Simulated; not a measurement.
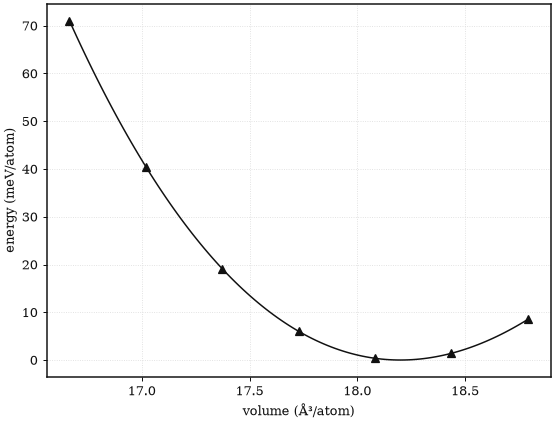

The picture above shows the energy against volume for MoS₂, space group R3m (No. 160).

Structure:
```cif
data_structure
_symmetry_space_group_name_H-M 'P 1'
_symmetry_Int_Tables_number 1
_cell_length_a 6.4149
_cell_length_b 6.4149
_cell_length_c 6.4149
_cell_angle_alpha 28.517
_cell_angle_beta 28.517
_cell_angle_gamma 28.517
_cell_volume 53.18
loop_
_atom_site_label
_atom_site_type_symbol
_atom_site_fract_x
_atom_site_fract_y
_atom_site_fract_z
_atom_site_occupancy
Mo1 Mo 0.00000 0.00000 0.00000 1
S1 S 0.41700 0.41700 0.41700 1
S2 S 0.25000 0.25000 0.25000 1
```

Method: plane-wave DFT, no spin polarisation; energies at scaled volumes of the given cell, shape and fractions fixed, counted from the fit's minimum, third-order Birch-Murnaghan fit. Level: r2SCAN.

- k mesh: 10×10×10
- occupations: Fermi–Dirac
- smearing width: 0.05 eV
- potentials: built-in PAW
- wave cutoff: 500 eV
- density cutoff: 2000 eV

From this curve and the settings, what does the calculation give for the pressure at the same points?

The pressure falls from 16.04 GPa at volume 16.66 Å³/atom to −4.48 GPa at 18.79 Å³/atom, and changes sign near 18.20 Å³/atom.

| volume (Å³/atom) | pressure (GPa) |
| --- | --- |
| 16.66 | 16.04 |
| 17.02 | 11.66 |
| 17.37 | 7.73 |
| 17.73 | 4.18 |
| 18.08 | 0.99 |
| 18.44 | −1.89 |
| 18.79 | −4.48 |

Note: shape and atomic fractions are frozen while scaling, which makes layered, chain and framework solids too stiff.

Time and hardware: a run of the r2SCAN equation of state behind this (3 atoms in its input) needed 2.3 min of wall time on 2 threads of AMD EPYC (Zen 3). The host was shared, and the program was a development build.
